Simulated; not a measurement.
**Ir: density, localisation and related maps**

```
CELL_PARAMETERS angstrom
3.83120 0.00000 0.00000
0.00000 3.83120 0.00000
0.00000 0.00000 3.83120
ATOMIC_POSITIONS crystal
Ir 0.00000 0.00000 0.00000
Ir 0.50000 0.50000 0.00000
Ir 0.50000 0.00000 0.50000
Ir 0.00000 0.50000 0.50000
```

Space group Fm-3m; computed pressure about 18 GPa in this cell; spin-polarised.

These are results of DFT, PBE, PAW with the program's default frozen-core files, scalar-relativistic, not measurements.

Core electrons are frozen (PAW), and the valence fields are smoothed inside the atomic spheres.

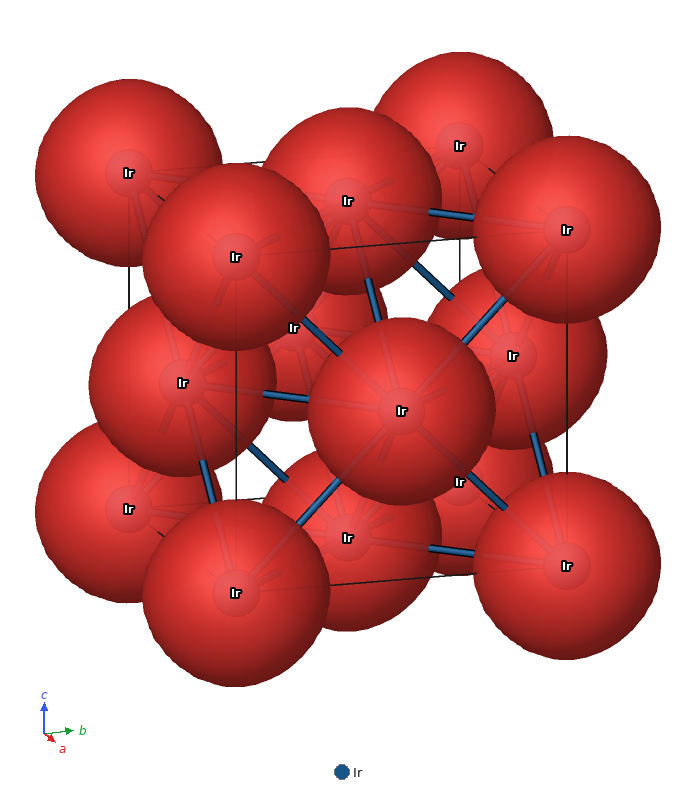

Figure 1. Isosurfaces of the magnetisation density (up minus down) at +0.05 (red) and −0.05 e/Å³ (blue), seen slightly off an axis. Sticks mark near contacts.

Q: Which atoms carry the moments, and with what signs?

A: The largest spin moments sit on Ir: +0.7 μB (×4) in one cell of 4 atoms: parallel main moments, as the calculation's own cell holds one site of this kind. The cell of the calculation (1 atoms) carries 0.8 μB of net spin moment. Only one sign reaches the isovalue.

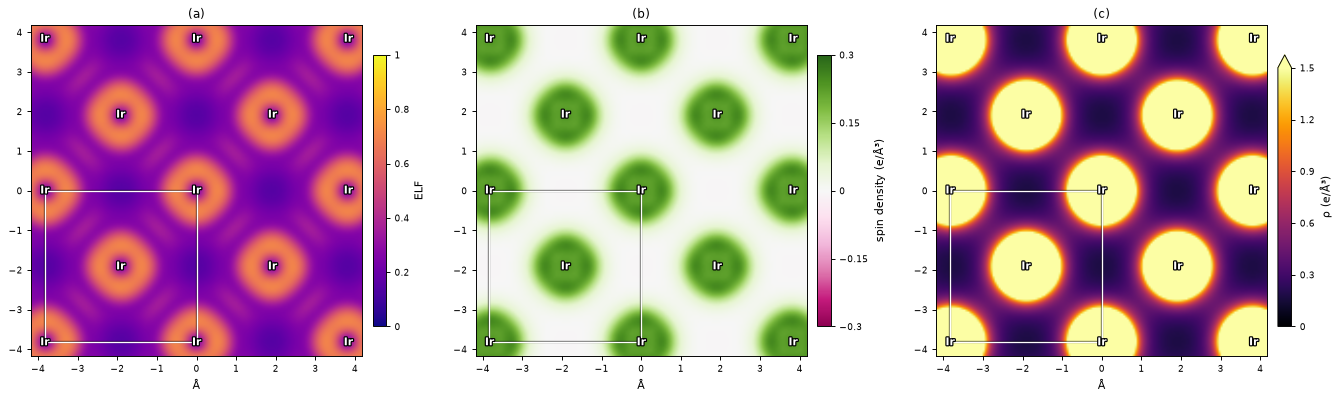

Figure 2. (a) ELF; (b) magnetisation density (up minus down); (c) valence charge density (pseudo) on the (100) plane of the conventional cell.

Q: Describe what can be read from this map.

A: Atoms in the plane: Ir.
Ir–Ir (2.71 Å): ρ is about 0.45 e/Å³ halfway; the ELF is about 0.35 at the midpoint.
Between the atoms the lowest density in this plane is 0.18 e/Å³.
The features right at Ir lie inside the PAW spheres, where the map follows smoothed inner orbitals and isn't to be read closely.

Q: Does the calculation make it a metal, or give it a gap?

A: It is metallic or semimetallic at this level of theory: no gap opens.

Run time: the run behind this took 5 s of wall time on one thread of Arm Neoverse V1, with a peak memory of 0.28 GiB. Launch command: `dft run input.yaml --threads 1 --pin off --max-ram 3072MiB --backend cpu --events-out ev --progress --plain --runs-dir out`. The host was shared, so the time is rough. The program was a development build.
